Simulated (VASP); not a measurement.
**I: density, localisation and related maps**

```
CELL_PARAMETERS angstrom
5.07669 0.00000 0.00000
0.00000 7.41325 0.00000
-1.62087 0.00000 2.38110
ATOMIC_POSITIONS crystal
I 0.00000 0.50000 0.50000
I 0.50000 0.00000 0.50000
```

Space group C2/m; a cell that goes back to a database of computed crystals (as listed there, or changed since), not necessarily the ambient phase.

Computed with VASP, Kohn-Sham DFT of a periodic cell, PBE, VASP PAW PBE potentials, gw, light.

The density is the valence pseudo-density of a PAW calculation; it isn't the true density close to the nuclei.

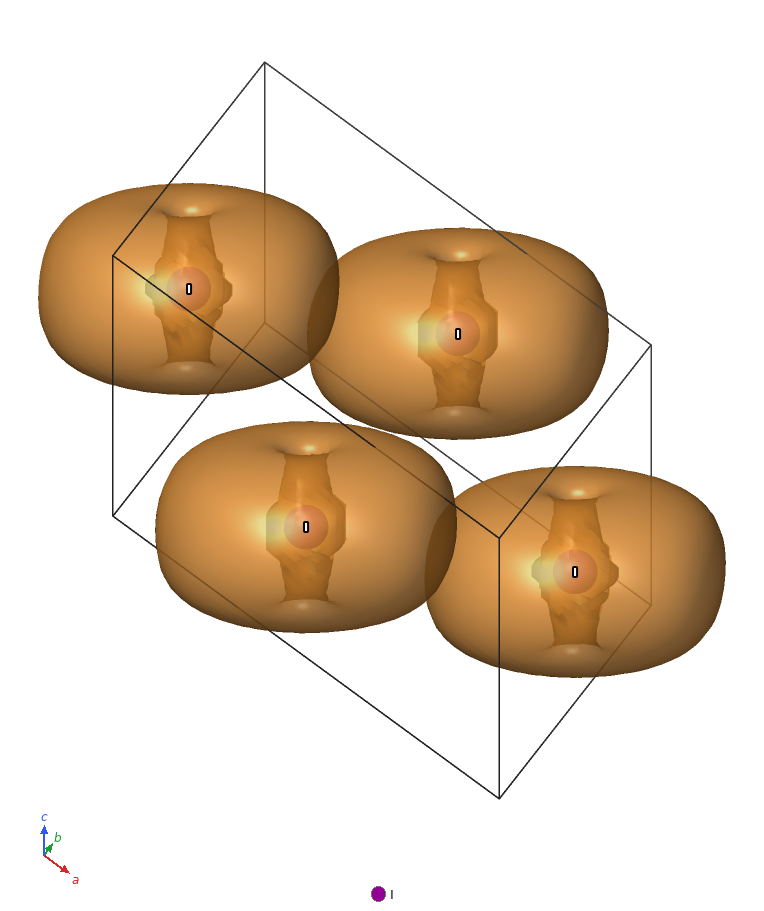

Figure 1. Isosurface of the ELF at 0.7 (orange), seen slightly off an axis. Only the valence region is drawn (cores and ρ < 0.01 e/Å³ removed).

**Describe the localisation domains.**

The ELF exceeds this value in two regions wrapped around I (the valence shell of each), counted in one cell of 2 atoms. Any copies at cell faces, edges or corners count once. Along the contacts the grid gives the following. I–I (2.88 Å): the ELF is about 0.50 at the midpoint.

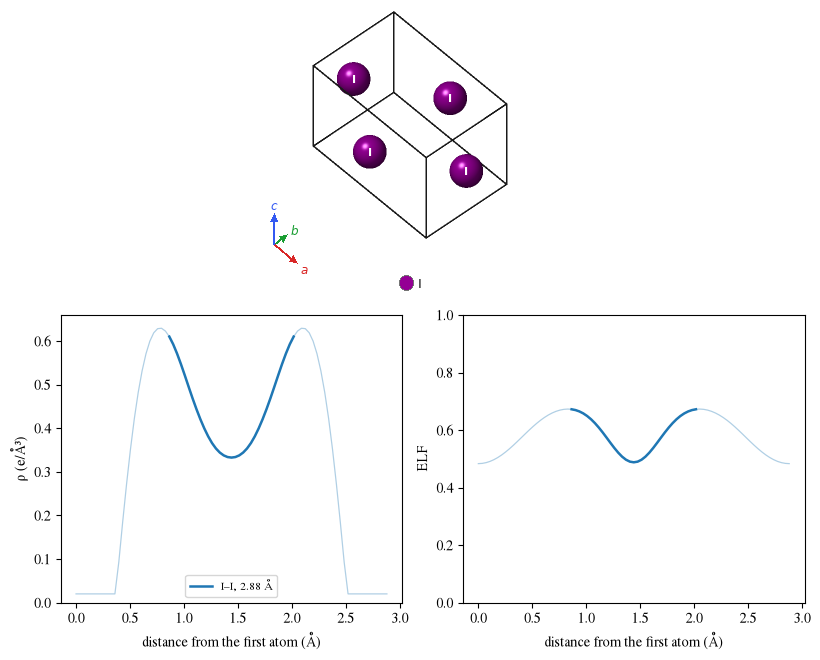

Figure 2. Valence charge density (pseudo) and electron localisation function along straight lines between neighbouring atoms. Thin, pale parts lie inside the atomic spheres. The structure is drawn too.

**What can be read from the curves?**

I–I (2.88 Å): the density is about 0.33 e/Å³ at the midpoint; the ELF is about 0.50 at the midpoint.

Timing: the PBE single point behind this took 4.6 s of wall time on one MPI rank of Intel Xeon 6975P-C (Granite Rapids). Launch command: `mpirun -np 1 vasp_std > vasp.out`. The host was shared with other jobs.
